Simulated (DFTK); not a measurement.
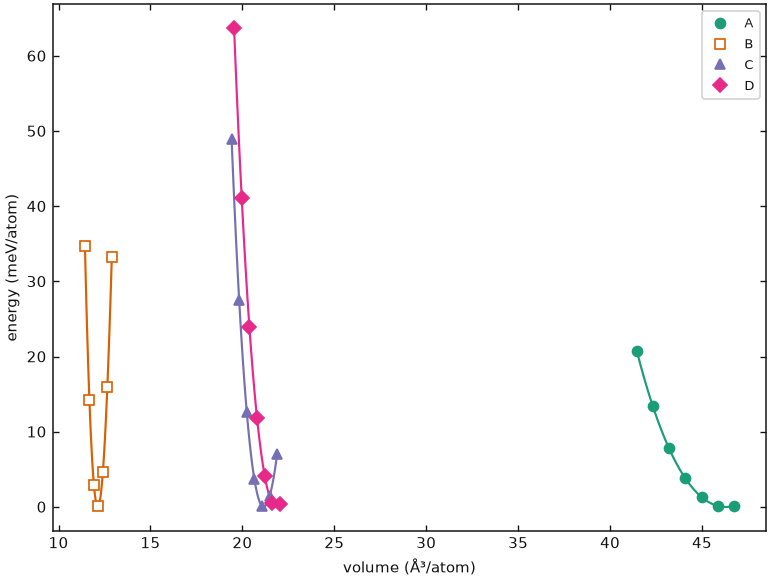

The plot gives the computed energy against volume, with one curve for each compound, for BaO, KI, YS and ZrN (all in space group Fm-3m (No. 225)). The labels are replaced by letters.

Method: plane-wave DFT, no spin polarisation; energies at scaled volumes of the given cell, shape and fractions fixed, counted from the fit's minimum, third-order Birch-Murnaghan fit (DFTK 0.8.2). Level: PBE.

- occupations: Fermi–Dirac
- smearing width: 0.05 eV
- potentials: dojo.nc.sr.pbe.v0_4_1.standard

Question: Which letter stands for which compound?

Answer: A: KI; B: ZrN; C: YS; D: BaO.

Limits of the calculation: this release of the barium file is off (BaO).

Timing: 4 timed runs behind this (PBE equation of state; inputs of 2 atoms) needed 9.8 to 15 min of wall time each, on one thread of various Intel Xeon processors. The hosts were shared, so the times are rough.
